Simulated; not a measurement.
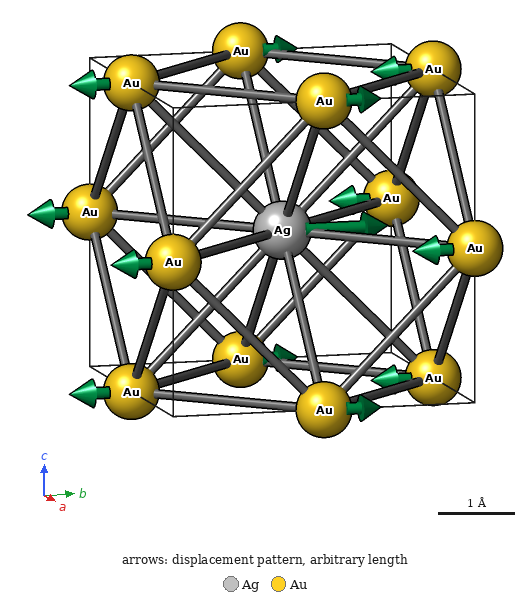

Normal modes of a crystal of AgAu3 at 0.98 times its rest volume, space group Pm-3m (No. 221), at the zone centre. The optical levels lie at 84 (×3), 96 (×3), 152 (×3) cm⁻¹. One mode is drawn. The green arrows are the displacements of the atoms (eigenvector over the root of the mass), of arbitrary overall length and sign. The picture is a ball-and-stick view of the cell of the calculation, seen slightly off an axis.

All numbers below come from DFT PBE, scalar-relativistic, plane waves, PAW. (plane-wave cutoff 420 eV; k-point mesh 10 × 10 × 10; occupations fermi dirac; smearing width 0.15 eV; no spin polarisation)

The frequencies depend somewhat on the k-mesh and the smearing.

Question: To which level does it belong?

Answer: The level at 152 cm⁻¹. This is the T₁u mode (triply degenerate; one member of the set is drawn), the highest optical level, infrared-active by symmetry. All motion is along b; the kinetic energy is shared as Au 55 %, Ag 45 %. The crystal is a metal, so free carriers screen the infrared response.

Time and hardware: the PBE phonon run behind this needed 11 min of wall time on 2 threads of Arm Neoverse V1, with a peak memory of 1.8 GiB. Launch command: `dft run input.yaml --threads 2 --pin off --max-ram 6144MiB --backend cpu --events-out ev --progress --plain --runs-dir out`. The host was shared with other jobs. The program was a development build.
